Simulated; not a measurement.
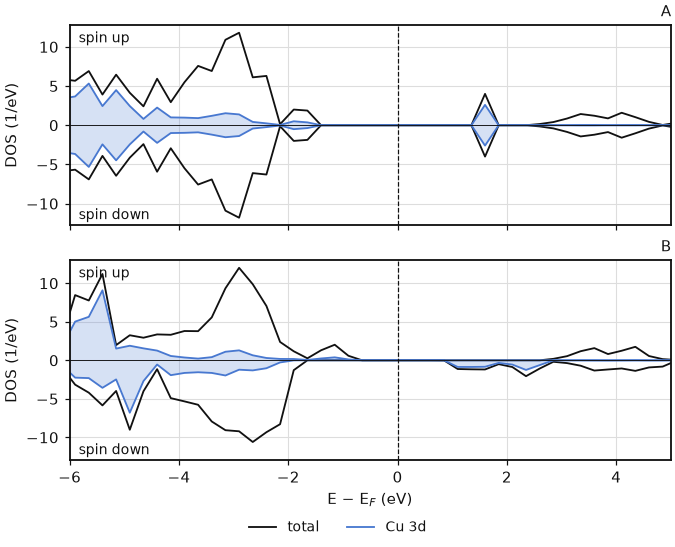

Spin-resolved densities of states of Sr₂CuO₃, space group Immm, 12 atoms in the cell, a database entry, rescaled, in two magnetic states on the same cell (spin down negative; each from its own Fermi level). Computed with an electronic-structure code: DFT with r2SCAN, PAW plane waves, Ueff = 4.24 eV on Cu d; Ueff = 6.66 eV on O p, spin-polarised, 6×3×6 k mesh, 500 eV cutoff.

**Which panel is which state: antiferromagnetic and ferromagnetic?**

A is antiferromagnetic (net moment 0.0 μB, local moments 2.1 μB in all, gap 3.06 eV); B is ferromagnetic (net moment 2.0 μB, local moments 2.3 μB in all, gap 1.87 eV). Unequal spin channels mark a net moment; equal ones mean that moments cancel or are absent.

**Which of these states is lowest in energy?**

The antiferromagnetic one; the ferromagnetic state lies 9 meV an atom higher. Other orders weren't compared here.

The atoms aren't at rest in this cell (largest force 0.4 eV/Å), so the relaxed material can differ.

Of two timed runs behind this (inputs of 12 atoms), the shorter took 4.3 min of wall time and the longer 6.1 min, on 2 threads (processor not recorded). The program was a development build.
